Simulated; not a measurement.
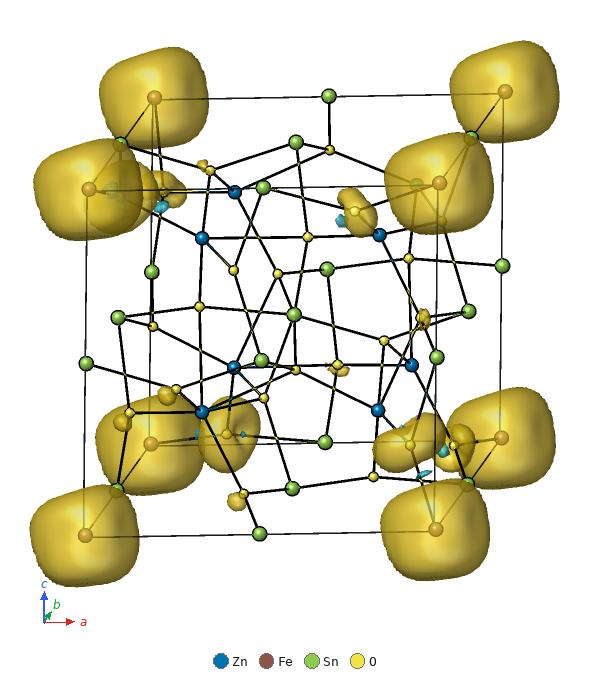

Figure 1: Zn8FeSn7O24 (cell with a defect). Isosurfaces of the magnetisation density (up minus down) at +0.02 (yellow) and −0.02 e/Å³ (cyan), seen slightly off an axis. Sticks mark near contacts.

Spin-polarised.

The calculation used an electronic-structure code, DFT PBE, scalar-relativistic, plane waves, PAW.

Core electrons are frozen (PAW), and the valence fields are smoothed inside the atomic spheres.

Which atoms carry the moments, and with what signs?

Answer. The spin density sits on Fe: +3.1 μB in one cell of 40 atoms, with smaller moments on other sites: O (up to +0.11 μB): a single local moment. The cell of the calculation (40 atoms) carries 4.0 μB of net spin moment.

Time and hardware: the PBE relaxation behind this took 35 s on 4 threads of Intel Xeon Platinum 8488C (Sapphire Rapids). Shared host; development build.
